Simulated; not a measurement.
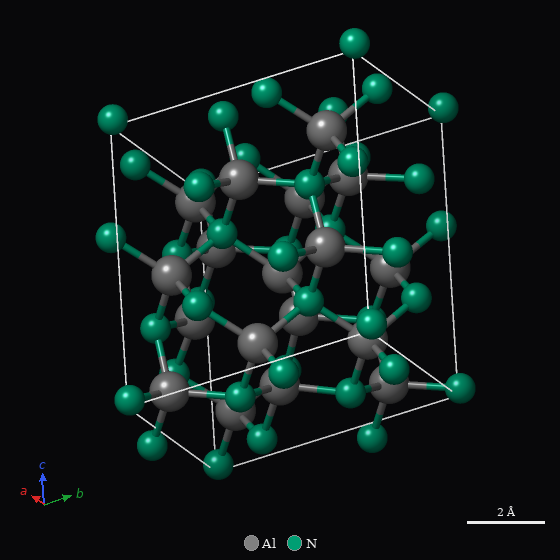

Drawn in the ball-and-stick manner and seen from a general direction. The wireframe shows the supercell. The host is AlN, in a cell of 36 sites, and the cell is neutral.

**Describe the defect.**

A nitrogen vacancy. Around the empty site lie four Al at about 1.9 Å.

Calculation details: DFT PBE, scalar-relativistic, plane waves, PAW; E_cut = 420 eV, k-grid 2×2×2, Gaussian smearing of 0.02 eV, collinear spins.

**Is a magnetic moment found?**

Yes, a net moment of 1.0 μB per cell in this solution.

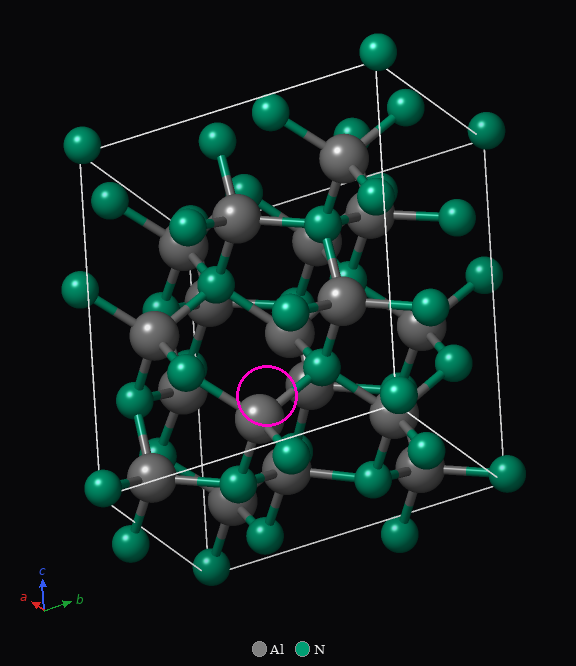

The same cell with a ring at the defect's site.

The atoms were relaxed in the host's cell with DFT PBE, scalar-relativistic, plane waves, PAW.

The PBE relaxation behind this (35 atoms in its input) took 2.4 min (wall time) on 8 threads of Arm Neoverse V1, with a peak memory of 1.6 GiB. The machine was shared with other jobs. The program was a development build.
